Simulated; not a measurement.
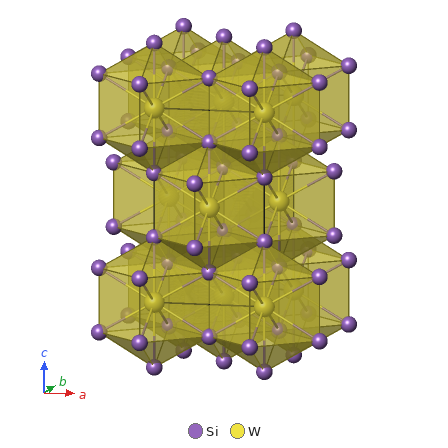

System: Si₂W, space group I4/mmm (No. 139). The picture shows the cell.

Structure:
```
CELL_PARAMETERS angstrom
3.20250 -3.20250 0.00000
-3.20250 -3.20250 0.00000
0.00000 0.00000 -7.81573
ATOMIC_POSITIONS crystal
Si 0.00000 0.50000 0.16550
Si 0.50000 0.50000 0.66550
Si 0.50000 0.00000 0.16550
Si 0.00000 0.00000 0.66550
Si 0.00000 0.50000 0.83450
Si 0.50000 0.50000 0.33450
Si 0.50000 0.00000 0.83450
Si 0.00000 0.00000 0.33450
W 0.00000 0.00000 0.00000
W 0.50000 0.00000 0.50000
W 0.50000 0.50000 0.00000
W 0.00000 0.50000 0.50000
```

Calculation: one atom of a crystal moved along a line, all else fixed, by plane-wave density functional theory with PAW datasets, free energies less that of the undisturbed cell; scalar-relativistic. Level: PBEsol, no spin polarisation.

wave cutoff 420 eV; k mesh 10×10×6; occupations Gaussian; smearing width 0.15 eV; k shift (0, 0, 0) (mesh steps); start relaxed; moved atom 9; direction (0.7071, 0.7071, 0) (Cartesian unit vector).

Describe the result: the energy change and force along the direction (sum over moved atoms) against displacement. The displacement takes the values −0.4500, −0.2250, 0.0000, 0.3375 Å.

The energy rises on both sides of the starting structure, which is therefore a minimum along this path. The energy change is 2.12 eV/cell at displacement −0.4500 Å and 1.14 eV/cell at 0.3375 Å; the lowest computed point is at displacement 0.0000 Å (0.00 eV/cell), and no other minimum shows among the points. The force along the direction (sum over moved atoms) falls from 10.3 eV/Å at displacement −0.4500 Å to −7.2 eV/Å at 0.3375 Å, and changes sign near 0.00 Å.

| displacement (Å) | energy change (eV/cell) | force along the direction (sum over moved atoms) (eV/Å) |
| --- | --- | --- |
| −0.4500 | 2.12 | 10.3 |
| −0.2250 | 0.49 | 4.5 |
| 0.0000 | 0.00 | 0.0 |
| 0.3375 | 1.14 | −7.2 |

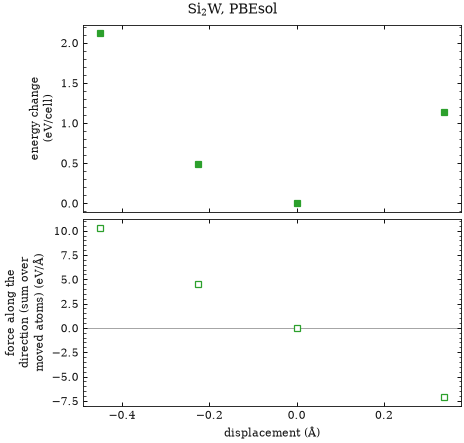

Run times: 4 of the runs behind this (PBEsol single point; inputs of 12 atoms) took 13 s to 3.4 min of wall time each, on 1 to 2 threads of AMD EPYC 9R45 (Zen 5) or Arm Neoverse V1. Launch command of the longest: `dft run input.yaml --threads 1 --pin off --max-ram 2560MiB --backend cpu --events-out ev --progress --plain --runs-dir out`. The hosts were shared, so the times are rough. The program was a development build.
